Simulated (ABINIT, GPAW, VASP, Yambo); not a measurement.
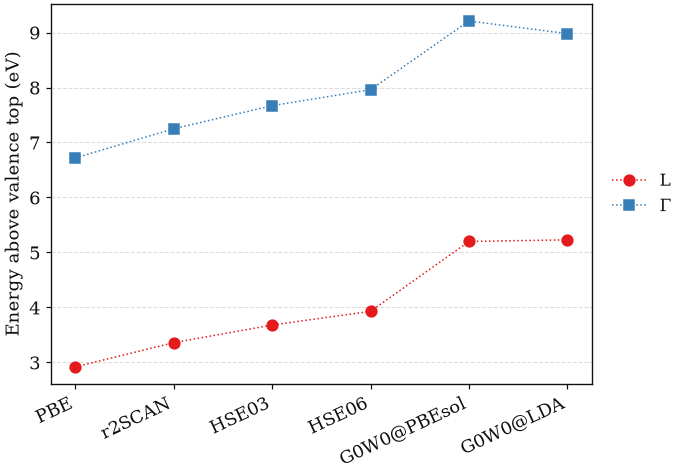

Lowest conduction level at each named k point, counted from the valence-band top at L, by several methods on one cell of rocksalt RbH, space group Fm-3m, 2 atoms in the primitive cell; cubic a = 6.037 Å. All runs are without spin-orbit coupling and carry no moments.

Question: How do the methods rank at L?

Answer: From low to high: PBE 2.92, r2SCAN 3.36, HSE03 3.68, HSE06 3.93, G0W0@PBEsol 5.20, G0W0@LDA 5.23 eV. Too close to rank are G0W0@PBEsol against G0W0@LDA (different programs, potentials, meshes, cutoffs and GW settings).

Question: Do the methods agree on which of these conduction levels is lowest?

Answer: Yes: all put it at L.

```csv
method,program,L (eV),Γ (eV)
PBE,VASP,2.92,6.72
r2SCAN,ABINIT,3.36,7.25
HSE03,VASP,3.68,7.67
HSE06,VASP,3.93,7.96
G0W0@PBEsol,Yambo,5.20,9.21
G0W0@LDA,GPAW,5.23,8.98
```

Settings. PBE: VASP PAW PBE potentials, release 64 (Rb_sv, H), 8×8×8 k mesh, 520 eV cutoff, Fermi-Dirac smearing of 0.05 eV (VASP 6.6.1). r2SCAN: JTH PAW PBE v2.0, 8×8×8 k mesh, 816 eV cutoff, Fermi-Dirac smearing of 0.05 eV (ABINIT 10.8.3 (patched build)). HSE03: VASP PAW PBE potentials, release 64 (Rb_sv, H), 6×6×6 k mesh, 520 eV cutoff, Gaussian smearing of 0.02 eV (VASP 6.6.1). HSE06: VASP PAW PBE potentials, release 64 (Rb_sv, H), 6×6×6 k mesh, 520 eV cutoff, Gaussian smearing of 0.02 eV (VASP 6.6.1). G0W0@PBEsol: PBEsol, PseudoDojo 0.4.1 SR PBEsol standard, 6×6×6 k mesh, 980 eV cutoff, fixed occupations (Yambo), G0W0 with frequency dependence of W plasmon pole, bands in the response 155, bands in the self-energy 155, cutoff of the response matrix 6 Ry and cutoff of exchange and Vxc 72 Ry. G0W0@LDA: LDA, the program's PAW data sets (release 1.2.1) made for this functional, 4×4×4 k mesh, 450 eV cutoff, Fermi-Dirac smearing of 0.001 eV (GPAW), G0W0 with response cutoff 200 eV, frequency model plasmon pole and response bands 353, extrapolated in the response cutoff.

These are six of the 15 methods that were run on this cell. The runs come from different programs and meshes, which adds differences of its own. r2SCAN, HSE03 and HSE06: the PAW data sets were made with another functional. LDA, GGA and most meta-GGA functionals understate gaps. G0W0@LDA: the k mesh is coarse, so the values aren't converged. G0W0@LDA: the quasiparticle gap is taken among the few k points that were corrected. G0W0@LDA: the long-wavelength limit can be off by a per cent or two. The GW runs differ in bands or cutoffs. The GW values that aren't extrapolated fall short of the basis limit.

Wall-clock times with 2 atoms in the input: GPAW, 18 min on one thread. Each time covers all that its run computed. The hosts were shared with other jobs, which can slow a run.
